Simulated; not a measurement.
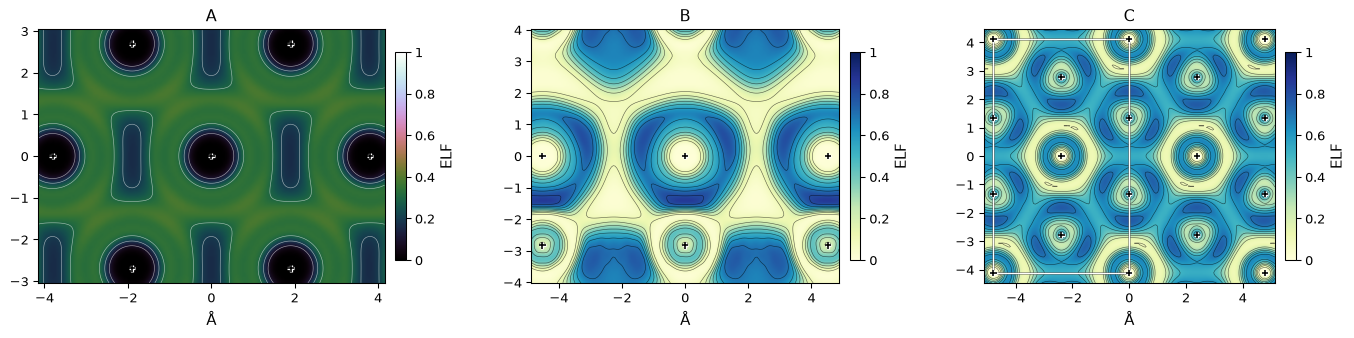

The electron localisation function of 3 systems, each on a plane through atoms (crosses mark nuclei in the plane).

All numbers below come from Kohn-Sham DFT of a periodic cell, PBE, built-in PAW.

System 1: MgTe, the (010) plane of the conventional cell. Space group P6₃mc; computed pressure about 2 GPa in this cell.

```
Te Mg
1.0
     4.52000    0.00000    0.00000
    -2.26000    3.91443    0.00000
     0.00000    0.00000    7.33000
Te Mg
2 2
Direct
  0.66667 0.33333 0.88500
  0.33333 0.66667 0.38500
  0.66667 0.33333 0.50000
  0.33333 0.66667 0.00000
```

System 2: Sn, the (11̄0) plane of the conventional cell. Space group Im-3m; a cell that goes back to a database of computed crystals (as listed there, or changed since), not necessarily the ambient phase.

System 3: TiSi₂, the (001) plane of the conventional cell. Space group Fddd; a cell that goes back to a database of computed crystals (as listed there, or changed since), not necessarily the ambient phase; computed pressure about 2 GPa in this cell.

```yaml
crystal:
  lattice:
    - [4.77902, 0.00000, 0.00000]
    - [0.00000, 8.23503, 0.00000]
    - [0.00000, 0.00000, 8.52580]
  atoms:
    - { symbol: Ti, position: [0.75000, 0.25000, 0.25000] }
    - { symbol: Ti, position: [0.25000, 0.75000, 0.25000] }
    - { symbol: Ti, position: [0.25000, 0.25000, 0.75000] }
    - { symbol: Ti, position: [0.75000, 0.75000, 0.75000] }
    - { symbol: Ti, position: [0.50000, 0.00000, 0.00000] }
    - { symbol: Ti, position: [0.00000, 0.50000, 0.00000] }
    - { symbol: Ti, position: [0.00000, 0.00000, 0.50000] }
    - { symbol: Ti, position: [0.50000, 0.50000, 0.50000] }
    - { symbol: Si, position: [0.25000, 0.41257, 0.25000] }
    - { symbol: Si, position: [0.75000, 0.91257, 0.25000] }
    - { symbol: Si, position: [0.75000, 0.41257, 0.75000] }
    - { symbol: Si, position: [0.25000, 0.91257, 0.75000] }
    - { symbol: Si, position: [0.25000, 0.08743, 0.25000] }
    - { symbol: Si, position: [0.75000, 0.58743, 0.25000] }
    - { symbol: Si, position: [0.75000, 0.08743, 0.75000] }
    - { symbol: Si, position: [0.25000, 0.58743, 0.75000] }
    - { symbol: Si, position: [0.00000, 0.16257, 0.00000] }
    - { symbol: Si, position: [0.50000, 0.66257, 0.00000] }
    - { symbol: Si, position: [0.50000, 0.16257, 0.50000] }
    - { symbol: Si, position: [0.00000, 0.66257, 0.50000] }
    - { symbol: Si, position: [0.50000, 0.33743, 0.00000] }
    - { symbol: Si, position: [0.00000, 0.83743, 0.00000] }
    - { symbol: Si, position: [0.00000, 0.33743, 0.50000] }
    - { symbol: Si, position: [0.50000, 0.83743, 0.50000] }
```

Which map belongs to which system?

Panel A is system 2, Sn: the plane holds Sn. Sn–Sn (3.30 Å): the ELF is about 0.35 at the midpoint. Panel B is system 1, MgTe: the plane holds Te and Mg. Mg–Te (2.82 Å): the ELF peaks at about 0.85 in the valence shell of Te, 1.4 Å from its nucleus, and is about 0.85 at the midpoint. Panel C is system 3, TiSi₂: the plane holds Ti and Si. Ti–Si (2.74 Å): the ELF peaks at about 0.75 in the valence shell of Si, 1.0 Å from its nucleus, and is about 0.40 at the midpoint.

Wall-clock times: PBE cell relaxation, 1.9 s on 2 threads of Arm Neoverse V2; PBE single point (2 runs, 4 to 6 atoms), 6.2 to 7.2 s each on one thread of Intel Xeon at 2.3 GHz. Launch command of the longest: `dft run input.yaml --threads 1 --pin off --max-ram 3584MiB --backend cpu --events-out ev --progress --plain --runs-dir out`. Each time covers all that its run computed. The hosts were shared, and the program was a development build.
